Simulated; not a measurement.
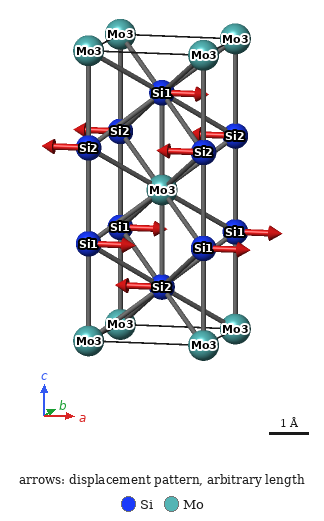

One vibrational mode of solid Si$_{2}$Mo relaxed at 8 GPa at the zone centre. The red arrows give the relative displacements of the atoms. A ball-and-stick model of the conventional cell (2 times the calculation's cell), seen slightly off an axis. Lengths and directions refer to the drawn axes.

These are results of DFT LDA, scalar-relativistic, plane waves, PAW, not measurements. Set-up: plane-wave cutoff 420 eV; k-point mesh 18 × 18 × 18; occupations fermi dirac; smearing width 0.15 eV; target pressure 8 GPa; no spin polarisation.

The frequencies depend somewhat on the k-mesh and the smearing.

Q: Give the symmetry, activity and frequency of this mode.

A: This is the E_g mode (doubly degenerate; one member of the set is drawn) at 10.6 THz, optical level 3 of 4, counted from below, Raman-active by symmetry. The Mo atoms stay at rest; atoms of one kind move against one another, with no net shift of their sublattice.

Run time: the LDA phonon run behind this took 4.6 min (wall time) on one thread of Intel Xeon Platinum 8175M (Skylake/Cascade Lake), with a peak memory of 1.7 GiB. The host was shared, so the time is rough. The program was a development build.
